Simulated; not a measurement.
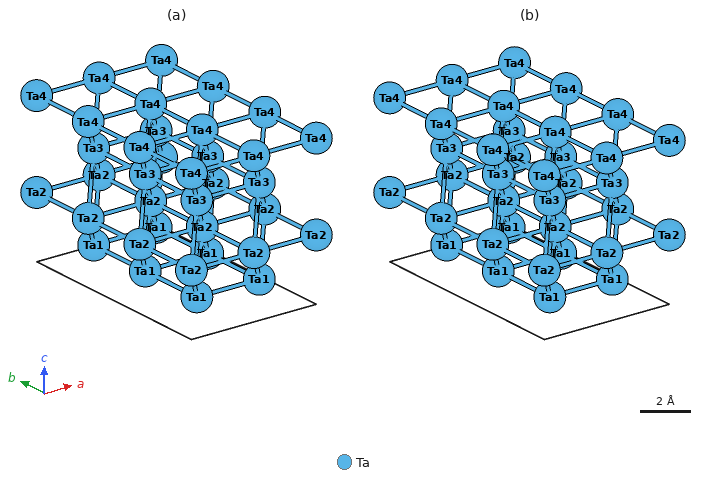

The structure of a slab of composition Ta (cut from the Im-3m phase) before (left) and after (right) a constrained relaxation, at one scale.

The picture is a ball-and-stick view of the 2 × 3 repeat of the cell, outlined in the plane, without the vacuum, seen from a free direction.

Case: clean slab, lower half held. The slab is the (1 1 0) face of Ta. 2 atoms are held fixed.

Method: DFT PBEsol, scalar-relativistic, plane waves, PAW. (plane-wave cutoff 420 eV; k-point mesh 11 × 11 × 1; occupations gaussian; smearing width 0.1 eV; no spin polarisation; dipole correction; atoms relaxed in a fixed cell; force threshold 0.03 eV/Å; at most 70 steps)

**What changed between the two?**

After 3 accepted moves (4 points after the start) the energy has fallen by 29.0 meV per cell of the calculation. The largest force component left free by the constraints goes from 0.52 to 0.00068 eV/Å. The line search rejected the trial step at point 1 of the run, counted from 0. Ta4 moves most: 0.11 Å along the normal (−c). The lattice vectors keep their values. Some distances before and after: Ta3–Ta4 2.841 → 2.759 Å, Ta3–Ta4 (another image) 3.281 → 3.210 Å, Ta2–Ta3 2.841 → 2.834 Å, Ta2–Ta3 (another image) 3.281 → 3.275 Å. Bond angles that change, for instance: Ta3–Ta4–Ta3 70.5° → 73.0°. The run took about 2 core-minutes on a shared host.

Hardware used: 2 threads of Arm Neoverse V2. The machine was shared, and the program was a development build.
